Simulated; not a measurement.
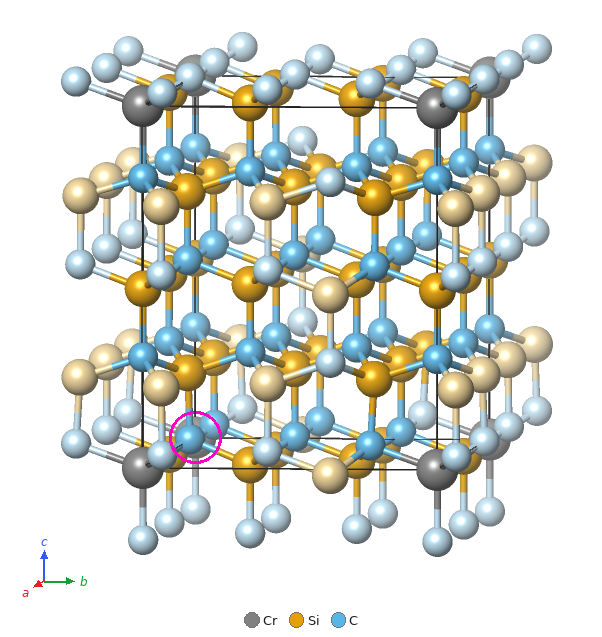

A ball-and-stick rendering, viewed slightly off an axis. The box is the cell (the run's own, in a reduced setting); atoms on or close to its faces, edges and corners are drawn wherever they repeat. Atoms of adjacent cells appear where they bond to atoms in the box, in fainter colours.

Unit-cell dimensions: a = 6.152 Å, b = 8.138 Å, c = 10.096 Å, α = 90.00°, β = 90.00°, γ = 100.89°.

A stick is drawn for C–Cr up to 2.79 Å, C–Si up to 2.17 Å (cut-off distances).

The composition is CrSi23C24.

> What lies around Si?

Four C in a tetrahedral arrangement at about 1.8 to 1.9 Å.

> What extended units do the bonds make?

The bonds build a three-dimensional framework.

The cell started as a structure as deposited in the Crystallography Open Database, repeated into a supercell with a point defect put in. The atoms were relaxed in a fixed cell with DFT, PBE, plane-wave PAW, scalar-relativistic.

Timing: the run behind this (48 atoms in its input) took 5.6 min of wall time on 4 threads of AMD EPYC 7B13 (Zen 3), with a peak memory of 3.2 GiB. The host was shared, so the time is rough. The program was a development build.
